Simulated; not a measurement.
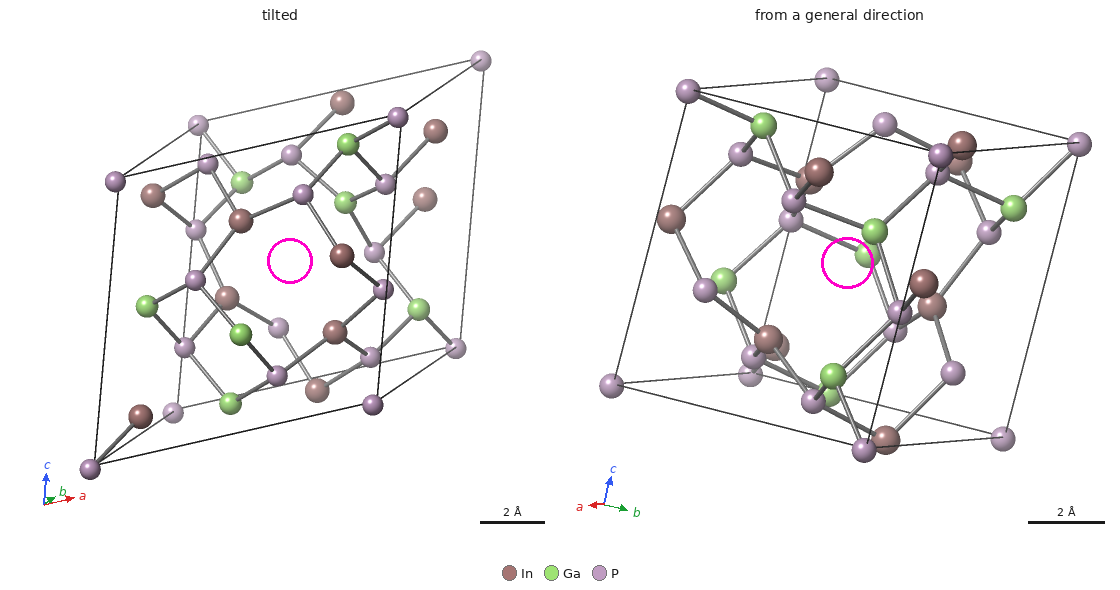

An orthographic ball-and-stick view of the structure, slightly off an axis and from a general direction. The edges of the supercell are marked. The host is InGaP2, in a cell of 28 sites, and the cell carries a charge of +3. A ring marks the defect's site.

**How does this supercell depart from the perfect host?**

A phosphorus vacancy. Around the empty site lie three In and one Ga at about 2.9 Å.

The atoms were relaxed in the host's cell with DFT PBE, scalar-relativistic, plane waves, PAW.

Cost: the PBE relaxation behind this (27 atoms in its input) took 2.1 min of wall time on 4 threads of Arm Neoverse V1, with a peak memory of 2.1 GiB. The machine was shared, so the time is rough. The program was a development build.
